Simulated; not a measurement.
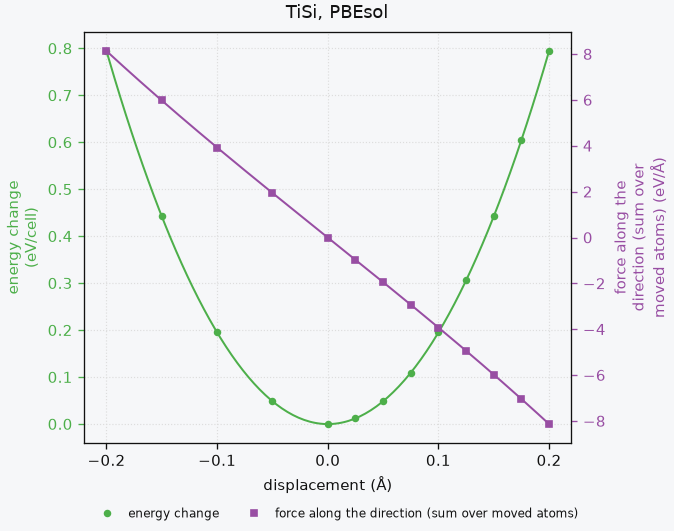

Method: all atoms of one element of a crystal moved along a line, all else fixed, by plane-wave density functional theory with PAW datasets, free energies less that of the undisturbed cell; scalar-relativistic. Level: PBEsol, no spin polarisation.

```
       setting                                         value
   wave cutoff                                        420 eV
        k mesh                                        6×12×8
   occupations                                      Gaussian
smearing width                                       0.15 eV
       k shift                        (0, 0, 0) (mesh steps)
         start                                       relaxed
 moved element                                            Si
     direction  (0.7071, -0.7071, 0) (Cartesian unit vector)
```

Starting cell:
```yaml
crystal:
  lattice:
    - [6.45181, 0.00000, 0.00000]
    - [0.00000, 3.62244, 0.00000]
    - [0.00000, 0.00000, 4.96380]
  atoms:
    - { symbol: Ti, position: [0.67611, 0.25000, 0.37059] }
    - { symbol: Ti, position: [0.32389, 0.75000, 0.62941] }
    - { symbol: Ti, position: [0.82389, 0.75000, 0.87059] }
    - { symbol: Ti, position: [0.17611, 0.25000, 0.12941] }
    - { symbol: Si, position: [0.54412, 0.25000, 0.85363] }
    - { symbol: Si, position: [0.45588, 0.75000, 0.14637] }
    - { symbol: Si, position: [0.95588, 0.75000, 0.35363] }
    - { symbol: Si, position: [0.04412, 0.25000, 0.64637] }
```

Energy change and force along the direction (sum over moved atoms) against displacement for TiSi, space group Pnma (No. 62).

The points at displacement −0.15, −0.05, 0.1 and 0.2 follow from computed ones by symmetry.

The energy rises on both sides of the starting structure, which is therefore the lowest of these points. The energy change is 0.7945 eV/cell at displacement −0.200 Å and 0.7945 eV/cell at 0.200 Å; the lowest computed point is at displacement 0.000 Å (0.0000 eV/cell), in a single well. The force along the direction (sum over moved atoms) falls from 8.1 eV/Å at displacement −0.200 Å to −8.1 eV/Å at 0.200 Å, and changes sign near 0.000 Å. The harmonic force constant k (E = k x²/2 near the start) is 38.8 eV/Å².

Timing: 9 of the runs behind this (PBEsol single point; inputs of 8 atoms) took 21 s to 1.8 min of wall time each (median 76 s), on 2 threads of Arm Neoverse N1 or Intel Xeon Platinum 8259CL (Skylake/Cascade Lake). Launch command: `dft run input.yaml --threads 2 --pin off --max-ram 5120MiB --backend cpu --events-out ev --progress --plain --runs-dir out`. The hosts were shared with other jobs. The program was a development build.
